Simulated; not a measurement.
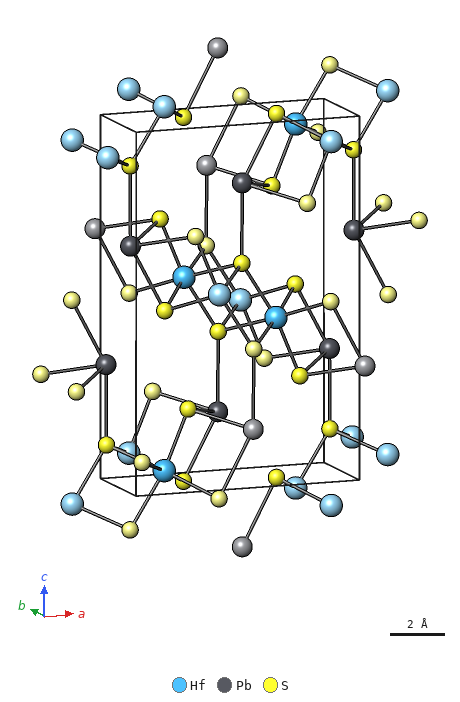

*The structure as given in the input (ball-and-stick view of the cell of the calculation, seen slightly off an axis; neighbours outside the cell are drawn fainter).*

Near neighbours in the crystal (not all of them lie inside the picture): Hf has 6 S at 2.49 to 2.58 Å; Pb has 4 S at 2.73 to 3.07 Å; S has 1 Hf at 2.49 Å and 2 Pb at 2.73 Å; S has 3 Hf at 2.57 to 2.58 Å and 1 Pb at 3.07 Å; S has 2 Hf at 2.53 Å and 1 Pb at 2.91 Å.

# HfPbS3: field-gradient calculation (part 1 of 2)

System: HfPbS3 (20 atoms in the cell).
Method: DFT, PBE, plane waves, PAW, no spin polarisation.

The structure derives from an entry of the Crystallography Open Database. Some settings of this run were made unusual or wrong on purpose.

### The input
```yaml
crystal:
  lattice:
    - [8.988, 0.0, 0.0]
    - [0.0, 3.739, 0.0]
    - [0.0, 0.0, 13.924]
  atoms:
    - { symbol: Hf, position: [0.16611, 0.25, 0.05057] }
    - { symbol: Hf, position: [0.33389, 0.75, 0.55057] }
    - { symbol: Hf, position: [0.66611, 0.25, 0.44943] }
    - { symbol: Hf, position: [0.83389, 0.75, 0.94943] }
    - { symbol: Pb, position: [0.51515, 0.25, 0.82589] }
    - { symbol: Pb, position: [0.98485, 0.75, 0.32589] }
    - { symbol: Pb, position: [0.01515, 0.25, 0.67411] }
    - { symbol: Pb, position: [0.48485, 0.75, 0.17411] }
    - { symbol: S, position: [0.2731, 0.25, 0.2154] }
    - { symbol: S, position: [0.2269, 0.75, 0.7154] }
    - { symbol: S, position: [0.7731, 0.25, 0.2846] }
    - { symbol: S, position: [0.7269, 0.75, 0.7846] }
    - { symbol: S, position: [0.013, 0.25, 0.8948] }
    - { symbol: S, position: [0.487, 0.75, 0.3948] }
    - { symbol: S, position: [0.513, 0.25, 0.6052] }
    - { symbol: S, position: [0.987, 0.75, 0.1052] }
    - { symbol: S, position: [0.1683, 0.25, 0.4902] }
    - { symbol: S, position: [0.3317, 0.75, 0.9902] }
    - { symbol: S, position: [0.6683, 0.25, 0.0098] }
    - { symbol: S, position: [0.8317, 0.75, 0.5098] }
kpoints:
  mp_grid: { grid: [3, 8, 2] }
scf:
  occupations: { method: fixed }
  max_iter: 50
hamiltonian:
  xc: pbe
  pseudopotentials: { kind: paw }
output:
  forces: true
  stress: true
  populations: true
  efg:
    quadrupole_moments_barn: { Hf: 3.365, S: -0.0694 }
    contact_densities: true
```

Machine: 1 thread of Intel Xeon @ 2.50GHz (Skylake/Cascade Lake), 64 GiB of memory available, shared host.

Launch command:
```bash
dft run input.yaml --threads 1 --pin off --max-ram 3072MiB --backend cpu --events-out ev --progress --plain --runs-dir out
```

### Log
```
Hf, Pb: output.efg is read without spin–orbit coupling, which moves field gradients at and beside such atoms by some per cent and up to a factor of two; PAW files take it under magnetization.noncollinear and magnetization.spin_orbit
Engine: dft, x86_64-unknown-linux-gnu
Pseudopotentials: kind: paw
Pseudopotential: Hf, paw, valence charge 26, recommended cutoff 420 eV (normal), Hf.paw
Pseudopotential: Pb, paw, valence charge 14, recommended cutoff 420 eV (normal), Pb.paw
Pseudopotential: S, paw, valence charge 6, recommended cutoff 420 eV (normal), S.paw
Functional definition: PBE
  parameter kappa = 0.804
  parameter beta = 0.06672455060314922
  exchange = pbe_x(kappa = kappa, mu = beta*pi^2/3)
  correlation = pbe_c(beta = beta)
Crystal: 20 atoms, lattice volume = 467.932 Å³
Basis set: ecut = 420 eV, 9141 PW (Γ), exchange–correlation on 128×50×192 points (8 copies of the dense FFT grid, shifted against one another)
Bands: 140, of which v1, the nominal top of the filled ones, is band 116 counted from 1 (115 counted from 0)
Symmetry: 8 space group operations
Space group: Pnma (ITA 62), of the structure as read, at distance tolerance 7.8e-5 Å
k-points: 20 of 48
Non-local potential: Hf, projectors of the file, l = 0: 3, l = 1: 2, l = 2: 2, l = 3: 3
Non-local potential: Pb, projectors of the file, l = 0: 2, l = 1: 2, l = 2: 2, l = 3: 2
Non-local potential: S, projectors of the file, l = 0: 2, l = 1: 2, l = 2: 2
PAW form: soft (Blöchl's): semilocal exchange-correlation on the pseudo side does not see the compensation charge
PAW one-centre angular grid: Hf, 590 points (default); XC on 64 Gauss nodes
PAW one-centre angular grid: Pb, 590 points (default); XC on 64 Gauss nodes
PAW one-centre angular grid: S, 110 points (default); XC on 64 Gauss nodes
Initial density: superposition of atomic densities (neutral atoms: chi_scale 0, normalization atom), corrected by the library's trained network
Initial wavefunctions: pseudopotential atomic-orbital guess
Functional: x = pbe(κ = 0.804, μ = 0.2195149727645171), c = pbe(β = 0.06672455060314922)
SCF iter   1: F=—  HF=-121358.864160 eV  |F-HF|=—  |Δ(HF+E_count)|=         —  Δρ=1.40e-3  dr2=8.09e-3  ethr=1.77e-3  ⟨swp⟩=5.0  Hψ=8638  notcnv=0  defer=420
preconditioner: auto → Resta (q_TF=auto, 2.427 Å⁻¹)  ε∞=4.7  [insulator: Δε(μ)=1.307 eV  Ē_g=12.559 eV  n_scr=122 (ndim 8)  ℏωp=24.3 eV  f_vac=0.019  ε∞_Penn≈4.7]
SCF iter   2: F=—  HF=-121358.864111 eV  |F-HF|=—  |Δ(HF+E_count)|=   4.89e-5  Δρ=8.05e-4  dr2=2.24e-3  ethr=3.49e-6  ⟨swp⟩=2.9  Hψ=5614  notcnv=0  defer=440
SCF iter   3: F=—  HF=-121358.865390 eV  |F-HF|=—  |Δ(HF+E_count)|=   1.28e-3  Δρ=1.91e-4  dr2=3.25e-4  ethr=9.65e-7  ⟨swp⟩=2.3  Hψ=3846  notcnv=0  defer=440
SCF iter   4: F=—  HF=-121358.865413 eV  |F-HF|=—  |Δ(HF+E_count)|=   2.31e-5  Δρ=6.32e-5  dr2=2.19e-5  ethr=1.40e-7  ⟨swp⟩=2.0  Hψ=4003  notcnv=0  defer=383
SCF iter   5: F=—  HF=-121358.865548 eV  |F-HF|=—  |Δ(HF+E_count)|=   1.35e-4  Δρ=4.37e-5  dr2=9.17e-6  ethr=9.43e-9  ⟨swp⟩=2.0  Hψ=4755  notcnv=0  defer=363
SCF iter   6: F=—  HF=-121358.865551 eV  |F-HF|=—  |Δ(HF+E_count)|=   3.12e-6  Δρ=1.49e-5  dr2=1.23e-6  ethr=3.95e-9  ⟨swp⟩=2.0  Hψ=3982  notcnv=0  defer=363
SCF iter   7: F=-121358.865553 eV  HF=-121358.865552 eV  |F-HF|=6.07e-8  |Δ(HF+E_count)|=   1.08e-6  Δρ=3.49e-6  dr2=7.22e-8  ethr=4.31e-11  ⟨swp⟩=10.7  Hψ=17146  notcnv=0
SCF 1 converged in 7 iterations: F = -121358.865553 eV  dr2 = 7.22e-8
  greatest PAW one-centre occupation: 0.999 electrons in one spin orbital (limit 2), on the Hf atom at site 3 (counted from 0), in its partial waves of l = 0
```

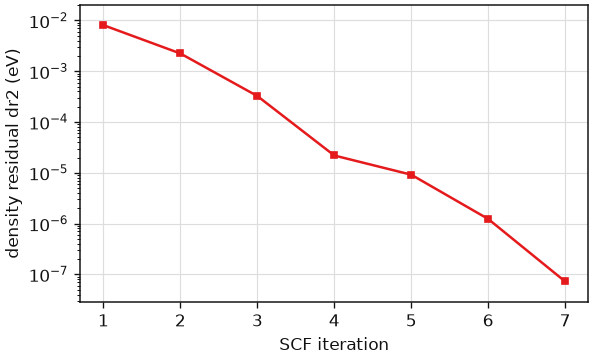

*Convergence of the self-consistent field: density residual dr2 against the SCF iteration.*

The residual falls at every step.

```
SCF converged after 7 iterations
Free energy (F): -121358.865553 eV
Harris-Foulkes:  -121358.865552 eV  (|F-HF|=6.07e-8)
Internal energy: -121358.865553 eV  (E = F + TS)
E sigma→0 (E₀):  -121358.865553 eV
Fermi energy:    8.787813 eV
--- Per-component energies (eV) ---
  E_band       = -1022.956556
  E_kinetic    = 4117.402057
  E_local      = -37932.048880  (includes V_loc(G=0)·N_el)
  E_nonlocal   = -3232.973079
  E_hartree    = 17178.455870
  E_xc         = -3251.574170
  E_vxc        = -2646.785920  (∫ρ·V_xc dr)
  E_paw        = -76526.143921  (= ΣΔE_a)
  E_vpaw       = 4314.562877  (= ΣTr[D̂ρ^β])
  E_aug_tail   = 0.000207  (compensation charges beyond the density's cutoff)
  E_ewald      = -21711.983637
  E_smearing   = -0.000000  (= −TS)
  E_closure    = -0.000000  (closes the sum)
  Σ components = -121358.865553   (vs F -121358.865553, Δ=0.00e0)
--- Forces (eV/Å), atoms counted from 1 ---
  atom   1  Hf    -0.04644622     0.00000000    -0.03649612
  atom   2  Hf     0.04644622     0.00000000    -0.03649612
  atom   3  Hf    -0.04644622     0.00000000     0.03649612
  atom   4  Hf     0.04644622     0.00000000     0.03649612
  atom   5  Pb    -0.14204650     0.00000000     0.02932250
  atom   6  Pb     0.14204650     0.00000000     0.02932250
  atom   7  Pb    -0.14204650     0.00000000    -0.02932250
  atom   8  Pb     0.14204650     0.00000000    -0.02932250
  atom   9  S     -0.13197603    -0.00000000     0.10530018
  atom  10  S      0.13197603    -0.00000000     0.10530018
  atom  11  S     -0.13197603    -0.00000000    -0.10530018
  atom  12  S      0.13197603    -0.00000000    -0.10530018
  atom  13  S     -0.00217428    -0.00000000    -0.06266485
  atom  14  S      0.00217428     0.00000000    -0.06266485
  atom  15  S     -0.00217428    -0.00000000     0.06266485
  atom  16  S      0.00217428     0.00000000     0.06266485
  atom  17  S     -0.04158928    -0.00000000    -0.06030273
  atom  18  S      0.04158928    -0.00000000    -0.06030273
  atom  19  S     -0.04158928    -0.00000000     0.06030273
  atom  20  S      0.04158928    -0.00000000     0.06030273
  max |Σ_I F_I| component: 4.16e-17 eV/Å
--- Stress (GPa, compression-positive) ---
        2.452660       0.000000       0.000000
        0.000000       2.477415       0.000000
        0.000000       0.000000       2.276593
  P = ⅓ Tr σ = 2.4022 GPa (24.022 kbar)
--- PAW observables at the nuclei: V_zz in 10²¹ V/m², potentials from the cell's mean, atoms counted from 1 ---
  atom   1  Hf V_zz =    -6.305813   η = 0.5602   by run symmetry: allowed   C_q = -513.0746 MHz
            electrostatic potential = -14173.705374 V   contact ρ = 7528594.728170 e/Å³
  atom   2  Hf V_zz =    -6.305813   η = 0.5602   by run symmetry: allowed   C_q = -513.0746 MHz
            electrostatic potential = -14173.705374 V   contact ρ = 7528594.728170 e/Å³
  atom   3  Hf V_zz =    -6.305813   η = 0.5602   by run symmetry: allowed   C_q = -513.0746 MHz
            electrostatic potential = -14173.705374 V   contact ρ = 7528594.728170 e/Å³
  atom   4  Hf V_zz =    -6.305813   η = 0.5602   by run symmetry: allowed   C_q = -513.0746 MHz
            electrostatic potential = -14173.705374 V   contact ρ = 7528594.728170 e/Å³
  atom   5  Pb V_zz =   +17.167645   η = 0.8267   by run symmetry: allowed
            electrostatic potential = -17477.740002 V   contact ρ = 16532664.899831 e/Å³
  atom   6  Pb V_zz =   +17.167645   η = 0.8267   by run symmetry: allowed
            electrostatic potential = -17477.740002 V   contact ρ = 16532664.899831 e/Å³
  atom   7  Pb V_zz =   +17.167645   η = 0.8267   by run symmetry: allowed
            electrostatic potential = -17477.740002 V   contact ρ = 16532664.899831 e/Å³
  atom   8  Pb V_zz =   +17.167645   η = 0.8267   by run symmetry: allowed
            electrostatic potential = -17477.740002 V   contact ρ = 16532664.899831 e/Å³
  atom   9  S  V_zz =    -6.312220   η = 0.5843   by run symmetry: allowed   C_q = +10.5924 MHz
            electrostatic potential = -1636.576498 V   contact ρ = 19769.002186 e/Å³
  atom  10  S  V_zz =    -6.312220   η = 0.5843   by run symmetry: allowed   C_q = +10.5924 MHz
            electrostatic potential = -1636.576498 V   contact ρ = 19769.002186 e/Å³
  atom  11  S  V_zz =    -6.312220   η = 0.5843   by run symmetry: allowed   C_q = +10.5924 MHz
            electrostatic potential = -1636.576498 V   contact ρ = 19769.002186 e/Å³
  atom  12  S  V_zz =    -6.312220   η = 0.5843   by run symmetry: allowed   C_q = +10.5924 MHz
            electrostatic potential = -1636.576498 V   contact ρ = 19769.002186 e/Å³
  atom  13  S  V_zz =    -1.590214   η = 0.2653   by run symmetry: allowed   C_q = +2.6685 MHz
            electrostatic potential = -1636.530267 V   contact ρ = 19766.658360 e/Å³
  atom  14  S  V_zz =    -1.590214   η = 0.2653   by run symmetry: allowed   C_q = +2.6685 MHz
            electrostatic potential = -1636.530267 V   contact ρ = 19766.658360 e/Å³
  atom  15  S  V_zz =    -1.590214   η = 0.2653   by run symmetry: allowed   C_q = +2.6685 MHz
            electrostatic potential = -1636.530267 V   contact ρ = 19766.658360 e/Å³
  atom  16  S  V_zz =    -1.590214   η = 0.2653   by run symmetry: allowed   C_q = +2.6685 MHz
            electrostatic potential = -1636.530267 V   contact ρ = 19766.658360 e/Å³
  atom  17  S  V_zz =    +2.818631   η = 0.3531   by run symmetry: allowed   C_q = -4.7299 MHz
            electrostatic potential = -1636.494326 V   contact ρ = 19767.617551 e/Å³
  atom  18  S  V_zz =    +2.818631   η = 0.3531   by run symmetry: allowed   C_q = -4.7299 MHz
            electrostatic potential = -1636.494326 V   contact ρ = 19767.617551 e/Å³
  atom  19  S  V_zz =    +2.818631   η = 0.3531   by run symmetry: allowed   C_q = -4.7299 MHz
            electrostatic potential = -1636.494326 V   contact ρ = 19767.617551 e/Å³
  atom  20  S  V_zz =    +2.818631   η = 0.3531   by run symmetry: allowed   C_q = -4.7299 MHz
            electrostatic potential = -1636.494326 V   contact ρ = 19767.617551 e/Å³
--- Band table (eV; the first three rows and the last of 20) ---
```

Cost: of two timed runs behind this (inputs of 20 atoms), the shorter took 2.4 min of wall time and the longer 2.5 min, on one thread of Intel Xeon Platinum 8259CL (Skylake/Cascade Lake). The machines were shared with other jobs. The program was a development build.
